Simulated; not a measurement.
Take the following structure.

```
Y Ni C
1.0
     3.70434    0.00000    0.00000
     0.00000    4.60215    0.00000
     0.00000    0.00000    6.13793
Y Ni C
2 2 4
Direct
  0.00000 0.50000 0.50314
  0.00000 0.00000 0.00314
  0.50000 0.50000 0.11343
  0.50000 0.00000 0.61343
  0.50000 0.65262 0.80322
  0.50000 0.34738 0.80322
  0.50000 0.15262 0.30322
  0.50000 0.84738 0.30322
```

> Describe what this structure looks like.

The stoichiometry is YNiC₂. The space group is Amm2 (No. 38); the lattice is base-centred orthorhombic. It has 8 atoms to the cell (2 Y, 2 Ni, 4 C). The neighbours of Y are eight C at 2.70 to 2.74 Å. Each Ni has four C at 1.98 to 2.03 Å. The coordination shell of C holds four Y, two Ni and one C (2.70 to 2.74 Å to Y, 1.98 to 2.03 Å to Ni, 1.40 Å to C). The bonds build a three-dimensional framework.

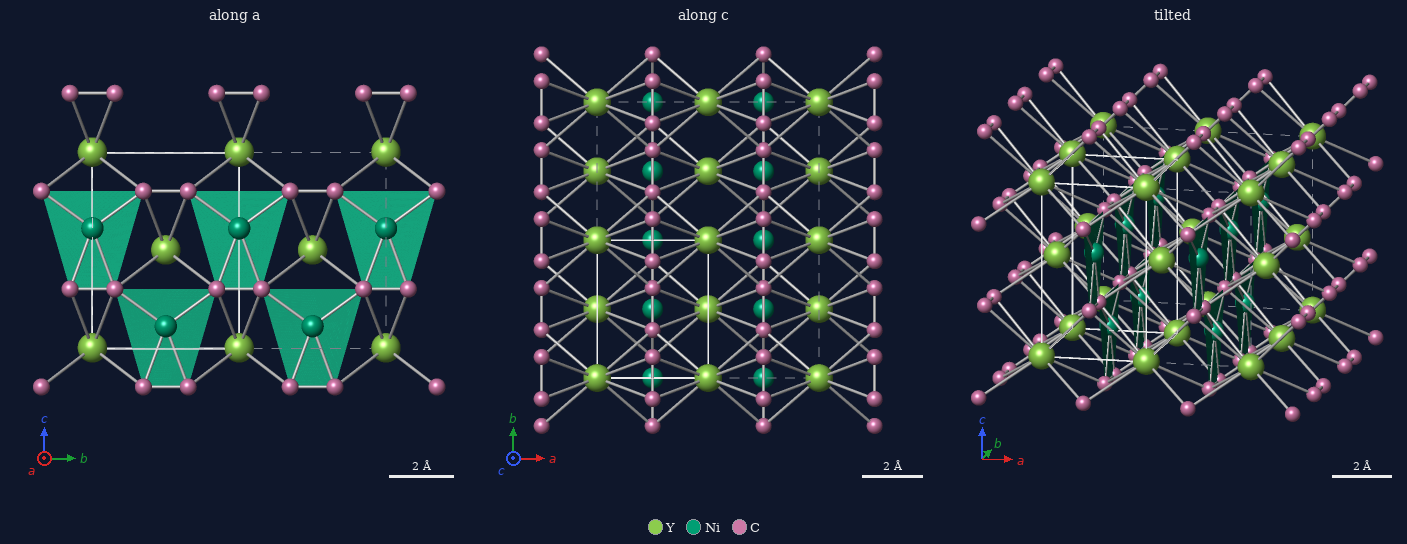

The image is a polyhedral drawing of a crystal, viewed along the a axis, along the c axis and slightly off an axis. Shown are 2×2×1 repeats of the conventional unit cell, one of them outlined in solid lines. Some atoms of the next cells are drawn as well. Colours: yttrium green, nickel teal, carbon pink.

The model was built from a structure listed in the Materials Project. Earlier steps of the study may have refined or changed the cell and positions. An electronic-structure calculation with the program was run on it.

At this level of theory the cell isn't at rest (stretched, at -16 GPa and force components up to 1.7 eV/Å), so its distances can differ from those at equilibrium, the more so the softer the solid.

Time and hardware: the PBEsol single point behind this (4 atoms in its input) took 3.4 s of wall time on one thread (processor not recorded). Launch command: `dft run input.yaml --threads 1 --pin off --max-ram 1331MiB --backend cpu --events-out ev --progress --plain --runs-dir out`. The program was a development build.
